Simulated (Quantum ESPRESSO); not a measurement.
# A series of single points on MnPt₃

System: MnPt₃ (Pm-3m, 4 atoms in the cell).
Method: Kohn-Sham DFT of a periodic cell, PBEsol, GBRV 1.5 PBEsol, spin-polarised (Quantum ESPRESSO 7.5).

The 7 runs differ only in the geometry, by an even scaling of the cell at fixed fractional positions. The structure derives from an entry of the Crystallography Open Database.

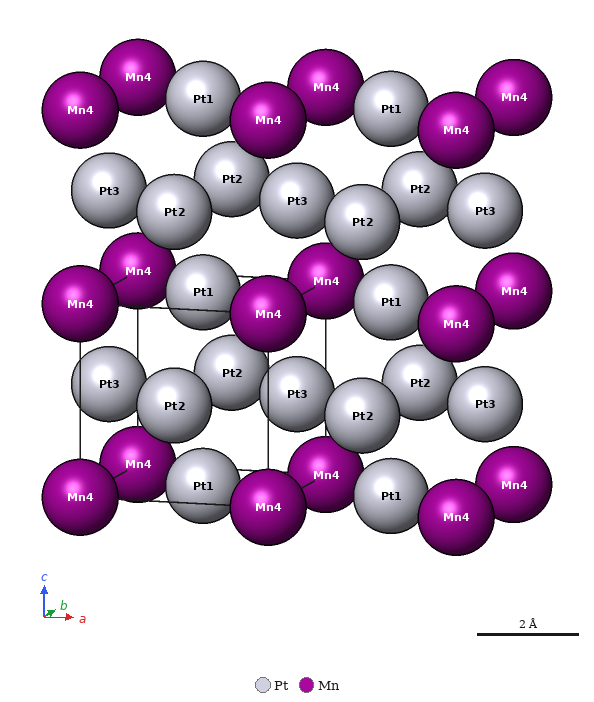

Figure 1. The structure of run 4 (spheres-only view of the cell of the calculation, repeated 2 × 1 × 2, seen slightly off an axis; atoms are numbered from 1 in the order of the input). An atom can appear more than once, as a periodic image.

**Input of run 4**
```
&CONTROL
  calculation = 'scf'
  prefix = 'pwscf'
  outdir = './tmp'
  pseudo_dir = './pseudo'
  tstress = .true.
  disk_io = 'nowf'
/
&SYSTEM
  ibrav = 0
  nat = 4
  ntyp = 2
  ecutwfc = 45
  ecutrho = 360
  nbnd = 45
  occupations = 'smearing'
  smearing = 'fd'
  degauss = 0.00367493
  nspin = 2
  starting_magnetization(1) = 0
  starting_magnetization(2) = 0.2667
/
&ELECTRONS
  conv_thr = 8d-10
  electron_maxstep = 120
  mixing_beta = 0.3
/
ATOMIC_SPECIES
Pt   195.0840 pt_pbesol_v1.4.uspp.F.UPF
Mn    54.9380 mn_pbesol_v1.5.uspp.F.UPF
CELL_PARAMETERS angstrom
   3.9000000000    0.0000000000    0.0000000000
   0.0000000000    3.9000000000    0.0000000000
   0.0000000000    0.0000000000    3.9000000000
ATOMIC_POSITIONS crystal
Pt     0.5000000000    0.5000000000    0.0000000000
Pt     0.5000000000    0.0000000000    0.5000000000
Pt     0.0000000000    0.5000000000    0.5000000000
Mn     0.0000000000    0.0000000000    0.0000000000
K_POINTS automatic
7 7 7 0 0 0
```

Command:
```bash
OMP_NUM_THREADS=1 mpirun -n 2 pw.x -nk 2 -in pw.in > pw.out
```

Run 2 differs from it as follows:
```diff
-   3.9000000000    0.0000000000    0.0000000000
-   0.0000000000    3.9000000000    0.0000000000
-   0.0000000000    0.0000000000    3.9000000000
+   3.8472908360    0.0000000000    0.0000000000
+   0.0000000000    3.8472908360    0.0000000000
+   0.0000000000    0.0000000000    3.8472908360
```

**Results, with one run withheld**

| run | volume per atom (Å³) | free energy per atom, from the lowest run given (meV) | pressure (GPa) |
| --- | --- | --- | --- |
| 1 | 13.940 | 19.42 | 10.77 |
| 2 | 14.237 | ? | ? |
| 3 | 14.533 | 0.00 | −0.88 |
| 4 | 14.830 | 5.24 | −5.70 |
| 5 | 15.126 | 18.80 | −9.94 |
| 6 | 15.423 | 39.76 | −13.65 |
| 7 | 15.720 | 67.20 | −16.90 |

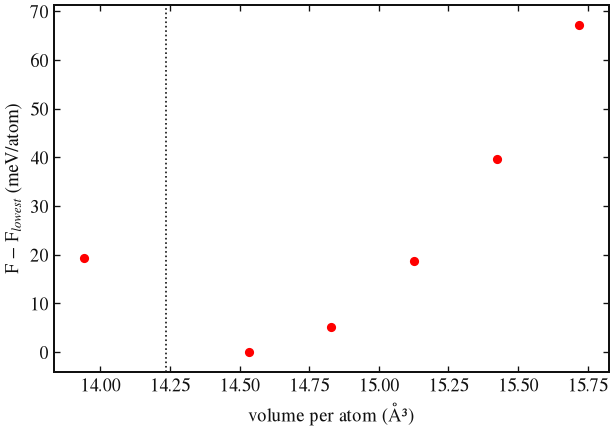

Figure 2. Free energy per atom of the runs given; the dotted line marks run 2.

Fit the runs given and predict run 2.

A cubic polynomial in V^(−2/3) (the Birch–Murnaghan form), fitted to the 6 runs given, misses them by under 0.01 meV per atom. With x = V^(−2/3) − 0.16508 Å⁻², it reads F = 8.098 − 5385.9 x + 8.8264e+05 x² + 3.5539e+06 x³ (meV per atom). At run 2 it gives 4.28 meV per atom, and the run itself gives 4.35. The slope of the fit gives a pressure −dF/dV of 5.11 GPa there, and the run prints 4.58 GPa. The two needn't agree exactly: the fit is approximate, and the printed stress carries an error of its own. The fit has its minimum at 14.512 Å³ per atom, where V d²F/dV² gives 254 GPa: the bulk modulus at this level, since symmetry fixes the shape and the positions.

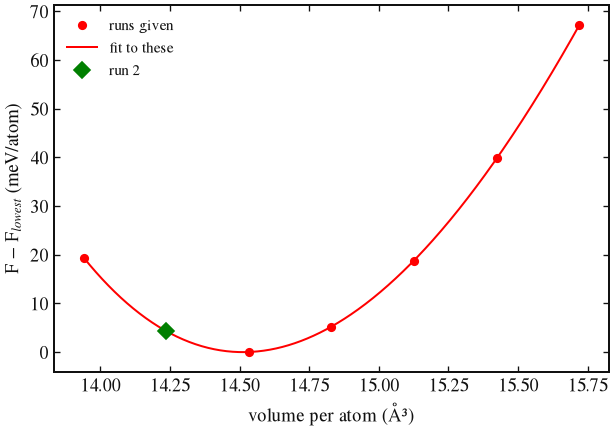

Figure 3. The fit and the withheld run.

**Some lines of the output (run 2)**
```
[...]
     total energy              =    -842.83506573 Ry
     total energy              =    -842.83578415 Ry
     total energy              =    -842.83597474 Ry
     total energy              =    -842.83599002 Ry
     total energy              =    -842.83600997 Ry
     total energy              =    -842.83600998 Ry
     total energy              =    -842.83601064 Ry
     total energy              =    -842.83601074 Ry
     total energy              =    -842.83601076 Ry
     the Fermi energy is    21.8056 ev
!    total energy              =    -842.83601076 Ry
     The total energy is F=E-TS. E is the sum of the following terms:
     Computing stress (Cartesian axis) and pressure
          total   stress  (Ry/bohr**3)                   (kbar)     P=       45.81
```

Notes on the run: negative rho. Spin–orbit coupling is left out, which matters for Pt.

Run times: 7 timed runs behind this (PBEsol single point; inputs of 4 atoms) took 47 to 65 s of wall time each (median 60 s), on 2 MPI ranks of Intel Xeon at 2.7 GHz. The hosts were shared with other jobs.
